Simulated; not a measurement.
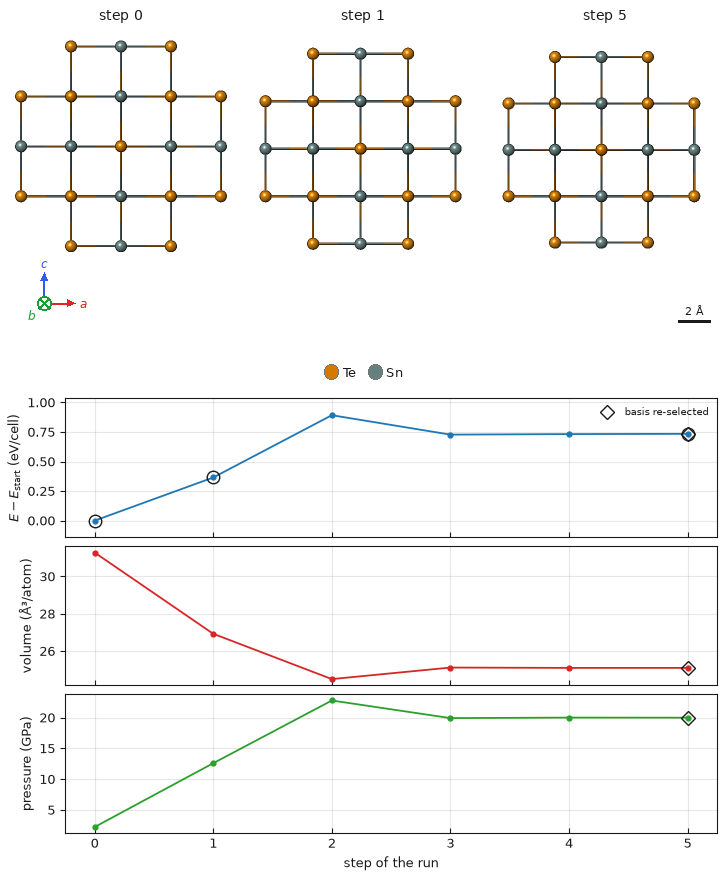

Frames of a relaxation of a crystal of SnTe (set up in Fm-3m), marked on the history of the run. The picture is a ball-and-stick view of the conventional cell (4 times the calculation's cell), seen along the b axis. Lengths and directions refer to the drawn axes.

The run lets cell and atoms move.

Method: Kohn-Sham DFT of a periodic cell, PBE, built-in PAW.

Input file:
```yaml
crystal:
  lattice:
    - [0.0, 3.15085, 3.15085]
    - [3.15085, 0.0, 3.15085]
    - [3.15085, 3.15085, 0.0]
  atoms:
    - { symbol: Te, position: [0.5, 0.5, 0.5] }
    - { symbol: Sn, position: [0.0, 0.0, 0.0] }
hamiltonian:
  xc: pbe
  pseudopotentials: { kind: paw }
kpoints:
  mp_grid: { grid: [7, 7, 7] }
scf:
  occupations: { method: fermi_dirac, width: 0.05 }
output:
  forces: true
  stress: true
  eigenvalues: true
  write_density: true
  write_potential: true
  elf: true
  volumetric_format: npy
relax:
  f_tol: 0.01
  max_steps: 40
  cell: { stress_tol: 0.05, p_target: 20.0 }
```

Command:
```bash
dft run input.yaml --threads 2 --pin off --max-ram 5632MiB --backend cpu --events-out ev --progress --plain --runs-dir out
```

**Describe the path.**

No atom moves by more than 0.005 Å relative to the cell. The volume changes by −19.8 %, with a = b = c 6.302 → 5.856 Å (−7.1 %). Some distances before and after: Sn–Te 3.151 → 2.928 Å. The space group stays Fm-3m (No. 225). After 4 accepted moves (5 points after the start) the energy has risen by 0.734 eV per cell of the calculation. With the target pressure of 20 GPa, the enthalpy E + pV changes by −0.810 eV per cell of the calculation. All forces vanish by symmetry, so only the cell relaxes. The pressure goes from 2.23 to 19.99 GPa. The SCF was repeated once at an unchanged geometry on a basis and grid sized afresh for the cell, which shifted the energy by 2.1 meV per cell of the calculation at most. Energy changes below include the shifts from bases selected anew. From step 0 to 1: volume −13.9 %, energy +0.365 eV per cell of the calculation. From step 1 to 5: volume −6.8 %, energy +0.369 eV per cell of the calculation.

```json
{"step": "0", "E − E(0), meV/atom": "0.00", "pressure, GPa": "2.23", "volume, Å³/atom": "31.281", "note": ""}
{"step": "1", "E − E(0), meV/atom": "182.58", "pressure, GPa": "12.59", "volume, Å³/atom": "26.926", "note": ""}
{"step": "2", "E − E(0), meV/atom": "446.08", "pressure, GPa": "22.78", "volume, Å³/atom": "24.497", "note": ""}
{"step": "3", "E − E(0), meV/atom": "363.87", "pressure, GPa": "19.92", "volume, Å³/atom": "25.115", "note": ""}
{"step": "4", "E − E(0), meV/atom": "366.16", "pressure, GPa": "20.00", "volume, Å³/atom": "25.097", "note": ""}
{"step": "5", "E − E(0), meV/atom": "367.22", "pressure, GPa": "19.99", "volume, Å³/atom": "25.097", "note": "same geometry, new basis"}
```

The PBE cell relaxation behind this (2 atoms in its input) took 4.8 s on 2 threads of Arm Neoverse V2, with a peak memory of 0.34 GiB. The host was shared, and the program was a development build.
